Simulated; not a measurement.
**Ti2CuS4: one candidate structure**

Aim: relax Ti2CuS4 from this start, structure reported for this formula (Fd-3m, No. 227), and see where it ends.

Method: DFT PBE, scalar-relativistic, plane waves, PAW.

## 1. The starting structure

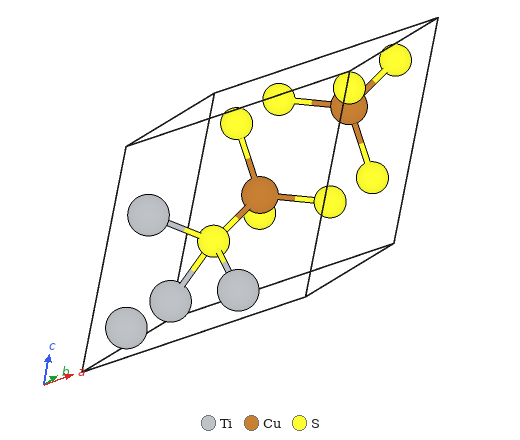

Start, viewed slightly off an axis; titanium light grey, copper orange, sulfur yellow.

Structure file:

```
CELL_PARAMETERS angstrom
0.00000 5.00295 5.00295
5.00295 0.00000 5.00295
5.00295 5.00295 0.00000
ATOMIC_POSITIONS crystal
Ti 0.12500 0.12500 0.12500
Ti 0.62500 0.12500 0.12500
Ti 0.12500 0.12500 0.62500
Ti 0.12500 0.62500 0.12500
Cu 0.75000 0.75000 0.75000
Cu 0.50000 0.50000 0.50000
S 0.88025 0.88025 0.88025
S 0.89075 0.36975 0.36975
S 0.88025 0.88025 0.35925
S 0.36975 0.89075 0.36975
S 0.35925 0.88025 0.88025
S 0.36975 0.36975 0.36975
S 0.88025 0.35925 0.88025
S 0.36975 0.36975 0.89075
```

## 2. A first look at the start

Contents of input.yaml:

```yaml
crystal:
  lattice:
    - [0.0, 5.00295, 5.00295]
    - [5.00295, 0.0, 5.00295]
    - [5.00295, 5.00295, 0.0]
  atoms:
    - { symbol: Ti, position: [0.125, 0.125, 0.125], spin: 1.0 }
    - { symbol: Ti, position: [0.625, 0.125, 0.125], spin: 1.0 }
    - { symbol: Ti, position: [0.125, 0.125, 0.625], spin: 1.0 }
    - { symbol: Ti, position: [0.125, 0.625, 0.125], spin: 1.0 }
    - { symbol: Cu, position: [0.75, 0.75, 0.75], spin: 1.0 }
    - { symbol: Cu, position: [0.5, 0.5, 0.5], spin: 1.0 }
    - { symbol: S, position: [0.88025, 0.88025, 0.88025] }
    - { symbol: S, position: [0.89075, 0.36975, 0.36975] }
    - { symbol: S, position: [0.88025, 0.88025, 0.35925] }
    - { symbol: S, position: [0.36975, 0.89075, 0.36975] }
    - { symbol: S, position: [0.35925, 0.88025, 0.88025] }
    - { symbol: S, position: [0.36975, 0.36975, 0.36975] }
    - { symbol: S, position: [0.88025, 0.35925, 0.88025] }
    - { symbol: S, position: [0.36975, 0.36975, 0.89075] }
basis:
  ecutwfc: 420
kpoints:
  mp_grid: { grid: [4, 4, 4] }
hamiltonian:
  xc: pbe
scf:
  occupations: { method: gaussian, width: 0.1 }
  lower_state_search: "off"
output:
  forces: true
  stress: true
  eigenvalues: true
  populations: true
magnetization:
  spin_polarized: true
```

Command:

```
dft run input.yaml --threads 1 --pin off --max-ram 2560MiB --backend cpu --events-out ev --progress --plain --runs-dir out
```

Output, shortened:

```text
Warning: RAYON_NUM_THREADS=1 ignored (pool sized by the plan → 1); use --threads N
[...]
Pseudopotentials: kind: paw
Pseudopotential: Ti, paw, valence charge 12, recommended cutoff 420 eV (normal), Ti.paw
Pseudopotential: Cu, paw, valence charge 19, recommended cutoff 420 eV (normal), Cu.paw
Pseudopotential: S, paw, valence charge 6, recommended cutoff 420 eV (normal), S.paw
Functional definition: PBE
[...]
Crystal: 14 atoms, lattice volume = 250.443 Å³
Basis set: ecut = 420 eV, 4909 PW (Γ), exchange–correlation on 96×96×96 points (8 copies of the dense FFT grid, shifted against one another)
Bands: 84, of which v1, the nominal top of the filled ones, is band 67 counted from 1 (66 counted from 0)
Symmetry: 48 space group operations
Space group: Fd-3m (ITA 227), of the structure as read, at distance tolerance 6.3e-5 Å
Magnetic group: BNS 227.128 (UNI 1630), of the structure as read, at distance tolerance 6.3e-5 Å
k-points: 8 of 64
[...]
Starting moments: Σ|m| = 6 μB on 6 of 14 sites
[...]
SCF iter   1: F=—  HF=-30532.738783 eV  |F-HF|=—  |Δ(HF+E_count)|=         —  Δρ=4.63e-1 (↑4.63e-1 ↓4.00e-1)  dr2=2.43e3  dr2_m=4.11e0  M=2.000 μB ∫|m|=2.740 μB  β_m=0.30  ethr=3.10e-3  ⟨swp⟩=6.6  Hψ=5002  notcnv=0
[...]
spin=Collinear: Kerker preconditioning applied to the charge; magnetization (m = ρ↑ − ρ↓) channel mixes plain (no charge-response kernel on spin).
[...]
Absolute magnetization: 0.0015 μB (∫|ρ↑−ρ↓|, with the PAW one-centre terms)
Spin contamination: 0.0000 ħ² per cell (⟨S²⟩ above its minimum at these occupations)
[...]
Free energy (F): -30481.970416 eV
[...]
E sigma→0 (E₀):  -30481.948360 eV
Entropy (-TS):   -0.044111 eV (-3.151 meV/atom)
Fermi energy:    9.421006 eV
[...]
--- Forces (eV/Å), atoms counted from 1 ---
  atom   1  Ti     0.00000000    -0.00000000    -0.00000000
  atom   2  Ti     0.00000000    -0.00000000    -0.00000000
  atom   3  Ti     0.00000000    -0.00000000    -0.00000000
  atom   4  Ti     0.00000000    -0.00000000    -0.00000000
  atom   5  Cu     0.00000000    -0.00000000    -0.00000000
  atom   6  Cu     0.00000000     0.00000000    -0.00000000
  atom   7  S     -0.07009220    -0.07009220    -0.07009220
  atom   8  S      0.07009220    -0.07009220    -0.07009220
[...]
--- Stress (GPa, compression-positive) ---
        0.515925      -0.000000      -0.000000
       -0.000000       0.515925      -0.000000
       -0.000000      -0.000000       0.515925
  P = ⅓ Tr σ = 0.5159 GPa (5.159 kbar)
--- Band table (eV; the first three rows and the last of 16) ---
[...]
--- Löwdin populations: 14 sites ---
  site symbol       q [e]    m [muB]
     0     Ti     11.2447     0.0003
     1     Ti     11.2447     0.0003
     2     Ti     11.2447     0.0003
     3     Ti     11.2447     0.0003
     4     Cu     18.3278    -0.0000
     5     Cu     18.3278    -0.0000
     6      S      6.4391    -0.0000
     7      S      6.4391    -0.0000
     8      S      6.4391    -0.0000
     9      S      6.4391    -0.0000
    10      S      6.4391    -0.0000
    11      S      6.4391    -0.0000
    12      S      6.4391    -0.0000
    13      S      6.4391    -0.0000
  spilling = 0.006367 (of n_electrons = 134.000000)
```

Wall time 95 s (1 thread of Arm Neoverse V1, shared host); peak memory 0.74 GiB.

Site by site:

| atom | Löwdin electrons |
| --- | --- |
| Ti1 | 11.24 |
| Ti2 | 11.24 |
| Ti3 | 11.24 |
| Ti4 | 11.24 |
| Cu5 | 18.33 |
| Cu6 | 18.33 |
| S7 | 6.44 |
| S8 | 6.44 |
| S9 | 6.44 |
| S10 | 6.44 |
| S11 | 6.44 |
| S12 | 6.44 |
| S13 | 6.44 |
| S14 | 6.44 |

The Löwdin counts miss 0.85 of the 134 electrons, which the atomic orbitals do not span, so they are no charges.

From the probe: pressure 0.5 GPa, largest force 0.12 eV/Å, gap on this mesh none (metal). By this gap the next run takes a mesh of 8×8×8.

[end of part 1 of 2]
